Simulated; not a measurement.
System: MoS2, space group R-3m (No. 166), 3 atoms in the primitive cell.

```
Mo S
1.0
     1.58550    0.91539    6.11500
    -1.58550    0.91539    6.11500
     0.00000   -1.83078    6.11500
Mo S
1 2
Direct
  0.00000 0.00000 0.00000
  0.25000 0.25000 0.25000
  0.75000 0.75000 0.75000
```

PBEsol, all-electron LAPW, no spin polarisation, no spin-orbit coupling, 10×10×10 k mesh, Fermi-Dirac smearing of 0.05 eV.

Predict the main features of the band structure. The path is Γ–L–B1.

A metal: 3 bands cross the Fermi level along this path. The last band that the electron count would fill rises to 0.41 eV above the Fermi level between L and B1, leaving holes there, and the next band dips to 0.26 eV below it at Γ, holding electrons: an overlap of 0.66 eV. Bands cross the Fermi level on every line of the path. At B1 the nearest levels lie 3.42 eV below and 0.26 eV above the Fermi level.

The cell's inner coordinates are idealised or old. Spin-orbit coupling is left out, which matters for Mo. The usual form of MoS2 is the layered 2H or 3R polytype. Bands are joined in order of energy, so crossings between the computed points show as kinks or gaps. In reduced coordinates of the cell that was run, L is (0.5, 0, 0) and B1 is (0.5, 0.182, −0.182).

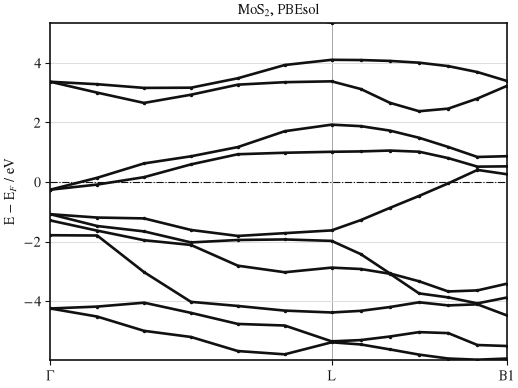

Band structure. Energies are counted from the Fermi level.

Cost: the PBEsol band structure behind this (3 atoms in its input) took 11 s of wall time on 2 threads of Intel Xeon 6975P-C (Granite Rapids), with a peak memory of 0.62 GiB. The command was `dft run input.yaml --threads 2 --pin off --max-ram 8192MiB --backend cpu --events-out ev --progress --plain --runs-dir out`. The host was shared with other jobs. The program was a development build.
